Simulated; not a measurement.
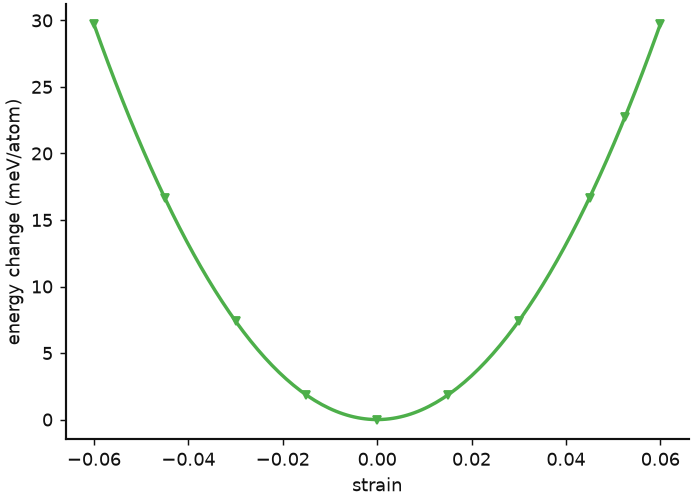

The figure shows the energy change against strain for ZrO₂, space group P4_2/mnm (No. 136).

Starting cell:
```yaml
crystal:
  lattice:
    - [4.86765, 0.00000, 0.00000]
    - [0.00000, 4.86765, 0.00000]
    - [0.00000, 0.00000, 3.25703]
  atoms:
    - { symbol: Zr, position: [0.00000, 0.00000, 0.00000] }
    - { symbol: Zr, position: [0.50000, 0.50000, 0.50000] }
    - { symbol: O, position: [0.69424, 0.30576, 0.00000] }
    - { symbol: O, position: [0.19424, 0.19424, 0.50000] }
    - { symbol: O, position: [0.80576, 0.80576, 0.50000] }
    - { symbol: O, position: [0.30576, 0.69424, 0.00000] }
```

Computed with an electronic-structure code: homogeneous strain of a crystal along one Voigt pattern with engineering shear, fractional coordinates fixed, by plane-wave density functional theory with PAW datasets, free energies less that of the undisturbed cell, pressure positive in compression; scalar-relativistic. Level: r2SCAN, no spin polarisation.

wave cutoff 500 eV; k mesh 6×6×8; occupations Gaussian; smearing width 0.05 eV; k shift (0, 0, 0) (mesh steps); start relaxed; strain pattern (0, 0, 0, 0, 0, 1) (xx yy zz yz xz xy with engineering shear).

The points at strain −0.045, −0.015, 0.03 and 0.06 follow from computed ones by symmetry.

From this curve and the settings, what does the calculation give for the tensile stress summed over the strain pattern, pressure and gap on the k mesh at the same points?

The tensile stress summed over the strain pattern rises from −12.4 GPa at strain −0.0600 to 12.4 GPa at 0.0600, and changes sign near 0.000. The pressure goes from 0.957 GPa at strain −0.0600 to 0.957 GPa at 0.0600, not monotonically, with a low of 0.021 GPa at 0.0000. The gap on the k mesh stays open and runs from 3.991 eV at strain −0.0600 to 3.991 eV at 0.0600, with its largest value, 4.128 eV, at 0.0000.

| strain | tensile stress summed over the strain pattern (GPa) | pressure (GPa) | gap on the k mesh (eV) |
| --- | --- | --- | --- |
| −0.0600 | −12.4 | 0.957 | 3.991 |
| −0.0450 | −9.2 | 0.547 | 4.041 |
| −0.0300 | −6.1 | 0.254 | 4.090 |
| −0.0150 | −3.1 | 0.079 | 4.126 |
| 0.0000 | 0.0 | 0.021 | 4.128 |
| 0.0150 | 3.1 | 0.079 | 4.126 |
| 0.0300 | 6.1 | 0.254 | 4.090 |
| 0.0450 | 9.2 | 0.547 | 4.041 |
| 0.0525 | 10.8 | 0.737 | 4.016 |
| 0.0600 | 12.4 | 0.957 | 3.991 |

Run times: 6 of the runs behind this (r2SCAN single point; inputs of 6 atoms) took 7.4 to 34 s of wall time each (median 30 s), on 1 to 2 threads of Intel Xeon Platinum 8488C (Sapphire Rapids) or Intel Xeon at 2.5 GHz (Skylake/Cascade Lake). Launch command of the longest: `dft run input.yaml --threads 1 --pin off --max-ram 2560MiB --backend cpu --events-out ev --progress --plain --runs-dir out`. The hosts were shared, and the program was a development build.
